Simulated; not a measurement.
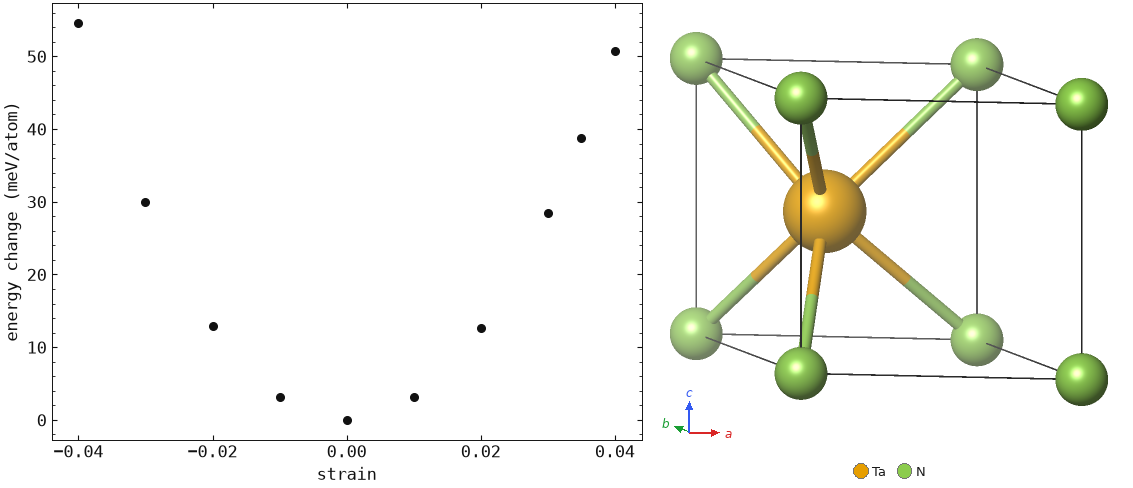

The figure shows the energy change against strain for TaN, space group P-6m2 (No. 187). The cell is drawn beside the plot.

The given structure:
```xyz
2
Lattice="2.9380 0.0000 0.0000 -1.4690 2.5444 0.0000 0.0000 0.0000 2.8830" Properties=species:S:1:pos:R:3 pbc="T T T"
Ta    0.0000    1.6963    1.4415
N     0.0000    0.0000    0.0000
```

Computed with an electronic-structure code: homogeneous strain of a crystal along one Voigt pattern with engineering shear, fractional coordinates fixed, by plane-wave density functional theory with PAW datasets, free energies less that of the undisturbed cell, pressure positive in compression; scalar-relativistic. Level: r2SCAN, no spin polarisation.

wave cutoff 500 eV; k mesh 18×18×16; occupations Gaussian; smearing width 0.15 eV; k shift (0, 0, 0) (mesh steps); start as given; strain pattern (1, -1, 0, 0, 0, 0) (xx yy zz yz xz xy with engineering shear).

From this curve and the settings, what does the calculation give for the tensile stress summed over the strain pattern and pressure at the same points?

The tensile stress summed over the strain pattern rises from −42.1 GPa at strain −0.040 to 37.7 GPa at 0.040, and changes sign near 0.000. The pressure goes from 1.612 GPa at strain −0.040 to 1.485 GPa at 0.040, not monotonically, with a low of −0.239 GPa at 0.000, and changes sign near −0.014 and 0.014.

```csv
strain,tensile stress summed over the strain pattern (GPa),pressure (GPa)
-0.040,-42.1,1.612
-0.030,-30.8,0.794
-0.020,-19.8,0.214
-0.010,-9.5,-0.127
0.000,0.0,-0.239
0.010,9.3,-0.129
0.020,18.8,0.206
0.030,28.4,0.751
0.035,33.1,1.093
0.040,37.7,1.485
```

Caveats: reference crystal is not relaxed.

Run times: 10 of the runs behind this (r2SCAN single point; inputs of 2 atoms) took 15 to 29 s of wall time each (median 16 s), on one thread of AMD EPYC 9R45 (Zen 5) or Arm Neoverse V1. Launch command: `dft run input.yaml --threads 1 --pin off --max-ram 2560MiB --backend cpu --events-out ev --progress --plain --runs-dir out`. The hosts were shared, and the program was a development build.
